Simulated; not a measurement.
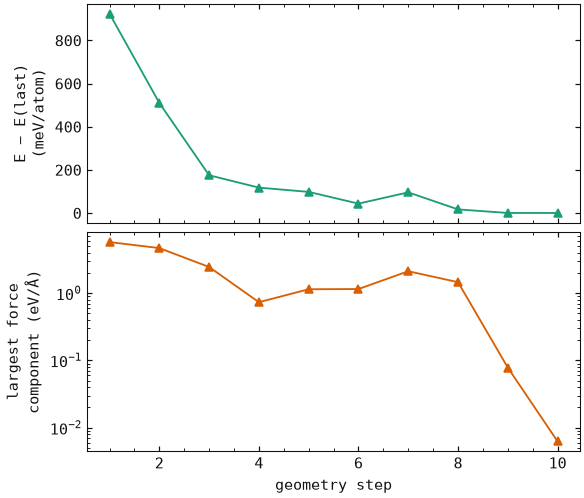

History of a geometry optimisation. Only the atoms move.

```
crystal:
  lattice:
    - [11.2, 0.0, 0.0]
    - [0.0, 11.5, 0.0]
    - [0.0, 0.0, 11.8]
  atoms:
    - { symbol: C, position: [0.4548823649, 0.3775746591, 0.5295884713], spin: 0.4 }
    - { symbol: C, position: [0.5471201717, 0.6073081541, 0.4578364513], spin: 0.4 }
    - { symbol: C, position: [0.460260409, 0.5290073967, 0.3895680164], spin: 0.4 }
    - { symbol: C, position: [0.5335737815, 0.463221541, 0.613520794], spin: 0.4 }
    - { symbol: C, position: [0.624477623, 0.5400648161, 0.5211705581], spin: 0.4 }
    - { symbol: C, position: [0.3758099768, 0.4669131714, 0.4599531113], spin: 0.4 }
basis:
  ecutwfc: 420
kpoints:
  mp_grid: { grid: [1, 1, 1] }
hamiltonian:
  xc: pbe
scf:
  occupations: { method: gaussian, width: 0.05 }
output:
  forces: true
  eigenvalues: true
  populations: true
  write_density: true
  write_potential: true
  elf: true
  volumetric_format: npy
magnetization:
  spin_polarized: true
relax:
  adjacent_minimum: "off"
  f_tol: 0.03
  max_steps: 40
```

Run as:
```bash
dft run input.yaml --threads 4 --pin off --max-ram 11264MiB --backend cpu --events-out ev --progress --plain --runs-dir out
```

Q: How did it end, and what did it gain?

A: The optimisation met its thresholds at geometry 10, counting the start as the first. The energy fell by about 920 meV/atom from the first step to the last. Step 7 went uphill and was rejected by the line search. The largest force component goes from about 5.7 eV/Å at the start to 6 × 10⁻³ eV/Å at the end.

Run time: a run of the PBE relaxation behind this (6 atoms in its input) needed 90 s of wall time on 4 threads of AMD EPYC 7R43 (Zen 3), with a peak memory of 1.1 GiB. The host was shared, and the program was a development build.
